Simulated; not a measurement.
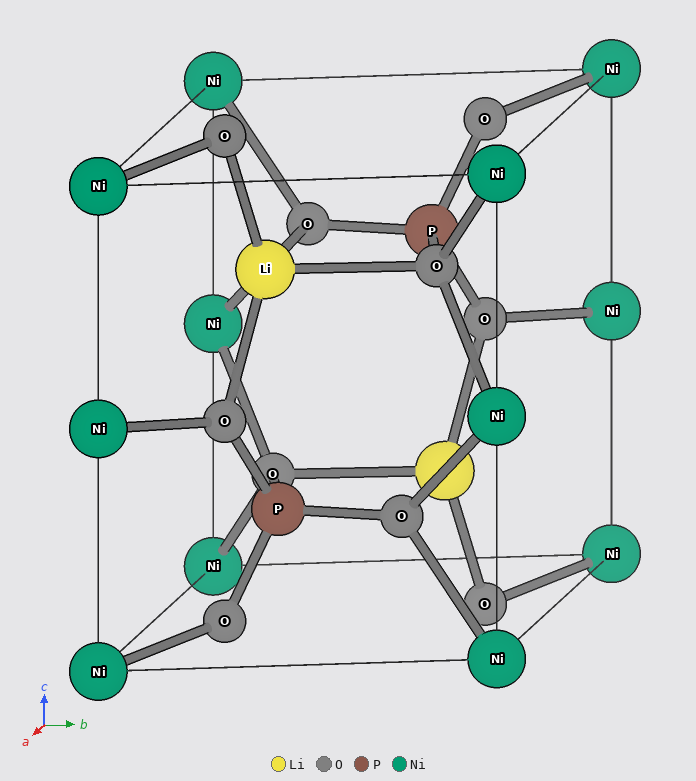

An orthographic ball-and-stick view of the structure, slightly off an axis. The edges of the simulation cell are marked.

```xyz
14
Lattice="2.6827 4.0692 0.0000 2.6827 -4.0692 0.0000 0.0000 0.0000 -6.1325" Properties=species:S:1:pos:R:3 pbc="T T T"
Li    2.6827    1.4242   -4.5994
Li    2.6827   -1.4242   -1.5331
O     2.6827   -2.0671   -5.8627
O     2.6827    2.0671   -2.7964
O     2.6827    2.0671   -0.2698
O     2.6827   -2.0671   -3.3361
P     2.6827   -1.2175   -4.5994
P     2.6827    1.2175   -1.5331
O     3.9006   -0.2767   -4.5994
O     1.4647    0.2767   -1.5331
O     3.9006    0.2767   -1.5331
O     1.4647   -0.2767   -4.5994
Ni    0.0000    0.0000    0.0000
Ni    0.0000    0.0000   -3.0662
```

The calculation used DFT, PAW plane waves, PBE, with a plane-wave cutoff of 420 eV, a 4×4×3 mesh of k-points, Fermi-Dirac smearing of 0.1 eV, collinear spins.

Question: What moments result, and how are they ordered?

Answer: In the lowest state found: antiferromagnetic (within this cell). Site moments: 1 Ni +1.6 μB and 1 Ni −1.6 μB. The net spin moment of the whole cell is 0.0 μB.

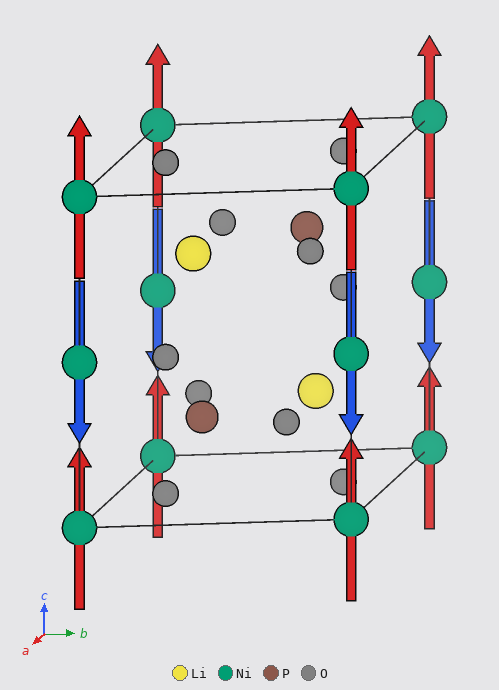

Arrows are the site magnetic moments above 0.25 μB (those induced on non-metal atoms are left out); longer means larger, and red and blue are up and down (without spin-orbit coupling the axis itself is arbitrary).

Shown is a structure as deposited in the Crystallography Open Database, scaled to 100.4 % of the listed volume, as it stood before any relaxation. It went into a calculation with the program.

At this level of theory the cell isn't at rest (compressed, at 8 GPa and force components up to 1.6 eV/Å), so its distances can differ from those at equilibrium, the more so the softer the solid, and its magnetic state may change on relaxation.

Cost: the run behind this (14 atoms in its input) needed 1.7 min on 2 threads (processor not recorded). The program was a development build.
